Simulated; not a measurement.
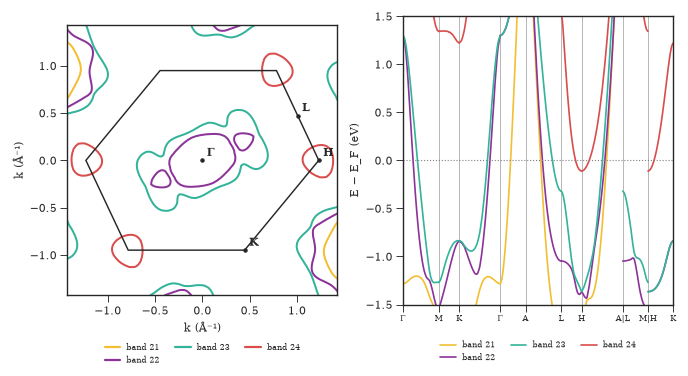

Al3Ni2 (space group P-3m1, No. 164): cut through the Fermi surface in the plane through Γ, H and L, and the bands that cross the Fermi level.

These are results of DFT PBE, scalar-relativistic, plane waves, PAW; levels and slopes on a dense k mesh at the converged density, not measurements. No spin polarisation. Mesh 24×24×18, interpolated with the band slopes. Cell and positions as given, without relaxation (residual pressure 4 GPa). The cell comes from a database of computed structures, not from a measurement.

### Give each band's level at the labelled points, in eV from the Fermi level.

```csv
band,Γ,A,K,H,M,L
band 21,−1.28,above,below,below,below,below
band 22,+1.30,above,−0.84,−1.37,below,−1.05
band 23,+1.30,above,−0.84,−1.37,−1.27,−0.32
band 24,above,above,+1.22,−0.11,+1.34,above
```

Negative values are filled states; "above" and "below" lie outside the plotted window.

A magnetic state wasn't tried and may lie lower.

The run behind this (5 atoms in its input) needed 44 s of wall time on 2 threads of Intel Xeon Platinum 8259CL (Skylake/Cascade Lake), with a peak memory of 1.1 GiB. The host was shared with other jobs. The program was a development build.
